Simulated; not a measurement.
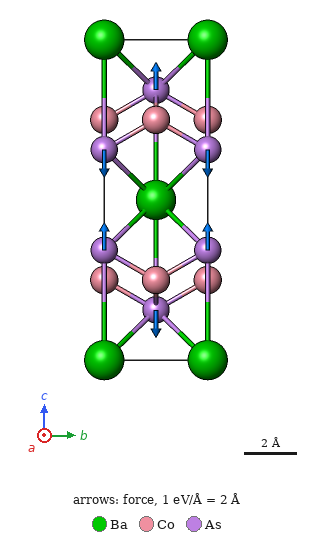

Starting geometry of a crystal of BaCo2As2 (set up in I4/mmm) with the computed forces as blue arrows. The picture is a ball-and-stick view of the conventional cell (2 times the calculation's cell), seen along the a axis. Lengths and directions refer to the drawn axes.

Case: the database's cell, atoms relaxed.

These are results of DFT PBE, scalar-relativistic, plane waves, PAW, not measurements. (plane-wave cutoff 420 eV; k-point mesh 12 × 12 × 12; occupations gaussian; smearing width 0.1 eV; collinear spin; atoms relaxed in a fixed cell; force threshold 0.01 eV/Å; at most 40 steps)

Q: Is this structure relaxed? If not, where do the atoms go?

A: It isn't relaxed: the largest force vector, on As atoms, is 0.55 eV/Å. The atoms end up moving mostly along the starting forces (cosine between the two patterns 1.00). The energy falls by 5.0 meV per atom in 2 accepted moves (3 points after the start). The largest force component goes from 0.55 to 0.00063 eV/Å. 1 step only repeated the SCF at the same geometry. The largest moves, 0.046 Å, are those of As atoms. Ba and Co stay in place. The cell stays as it was. Some distances before and after: As–Ba 4.249 → 4.295 Å, As–Ba 3.435 → 3.409 Å, As–Co 2.309 → 2.332 Å. The space group stays I4/mmm (No. 139). Cost: 4.1 min on 2 threads of Arm Neoverse V1, with other jobs on the host, peak memory 1.2 GiB.
